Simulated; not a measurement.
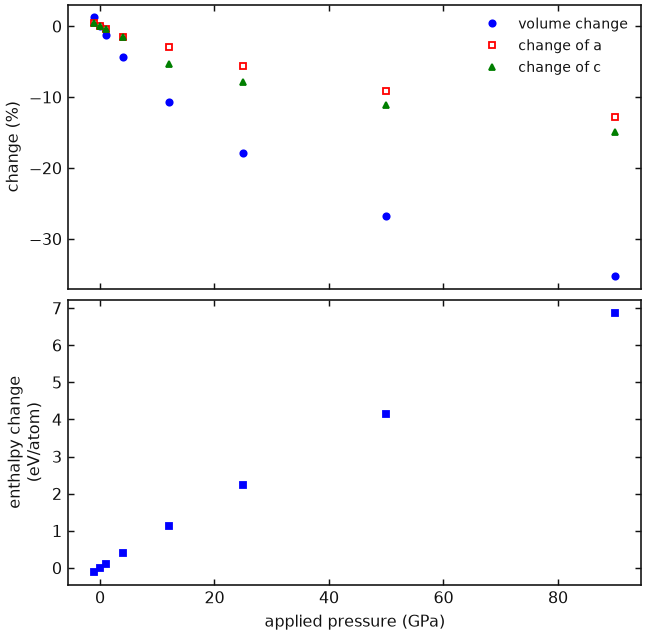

Plotted: volume change, change of a, change of c and enthalpy change against applied pressure for Al, space group P6_3/mmc (No. 194).

Cell as given: a = 2.804 Å, b = 2.804 Å, c = 4.676 Å, α = 90.00°, β = 90.00°, γ = 120.00°; 2 atoms.

How it was computed, with an electronic-structure code: volume, enthalpy and cell of a crystal along a series of hydrostatic pressures at zero temperature, keeping its symmetry; changes are against the given cell; the k mesh follows the cell and the gap; plane waves with PAW datasets, Γ-centred k mesh; energies extrapolated to zero smearing. Level: PBE with D3(BJ), no spin polarisation.

```csv
setting,value
wave cutoff,420 eV
occupations,Gaussian
k mesh at zero pressure,18×18×10
smearing width at zero pressure,0.1 eV
```

The change of b equals the change of a.

> Read off the course of the volume change.

It falls from 1.24 % at applied pressure −1 GPa to −35.27 % at 90 GPa.

> Read off the course of the change of a.

It falls from 0.41 % at applied pressure −1 GPa to −12.79 % at 90 GPa.

> Read off the course of the change of c.

It falls from 0.42 % at applied pressure −1 GPa to −14.89 % at 90 GPa.

Limits of the calculation: far from the equilibrium volume.

Time and hardware: 8 timed runs behind this (inputs of 2 atoms) took 12 to 66 s of wall time each (median 18 s), on one thread of Intel Xeon 6975P-C (Granite Rapids), where recorded. Among them: PBE+D3(BJ) cell relaxation, 12 s. Some hosts were shared, and the program was a development build.
